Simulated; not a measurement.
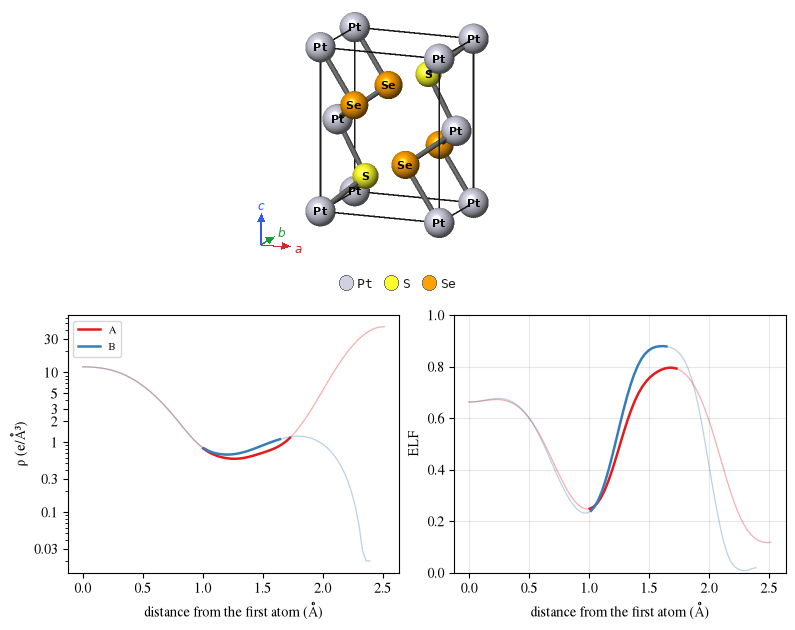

Figure 1: PtSeS. Valence electron density and electron localisation function along straight lines between neighbouring atoms. Thin, pale parts lie inside the atomic spheres. The structure is drawn too.

Space group P2/m.

These are results of an electronic-structure code, DFT PBE+D3(BJ), scalar-relativistic, plane waves, PAW, not measurements.

Core electrons are frozen (PAW), and the valence fields are smoothed inside the atomic spheres.

```yaml
crystal:
  lattice:
    - [-0.02771, -0.01600, 4.80459]
    - [1.83318, -3.17517, 0.00000]
    - [5.51169, 3.18218, -0.04295]
  atoms:
    - { symbol: Pt, position: [0.00000, 0.00000, 0.00000] }
    - { symbol: Pt, position: [0.00000, 0.50000, 0.50000] }
    - { symbol: S, position: [0.23486, 0.50000, 0.17099] }
    - { symbol: Se, position: [0.28450, 0.00000, 0.66677] }
    - { symbol: Se, position: [0.71550, 0.00000, 0.33323] }
    - { symbol: S, position: [0.76514, 0.50000, 0.82901] }
```

Which curve belongs to which contact (Pt–S and Pt–Se)? The first atom named is at distance zero.

Answer. Curve A: Pt–Se (2.51 Å): ρ is about 0.58 e/Å³ halfway; the ELF is about 0.50 at the midpoint. Curve B: Pt–S (2.39 Å): ρ at the midpoint is about 0.67 e/Å³; the ELF peaks at about 0.90 in the valence shell of S, 0.8 Å from its nucleus, and is about 0.45 at the midpoint.

The PBE+D3(BJ) cell relaxation behind this (6 atoms in its input) took 2.2 min (wall time) on one thread of Intel Xeon 6975P-C (Granite Rapids), with a peak memory of 0.84 GiB. Command: `dft run input.yaml --threads 1 --pin off --max-ram 2560MiB --backend cpu --events-out ev --progress --plain --runs-dir out`. The host was shared, and the program was a development build.
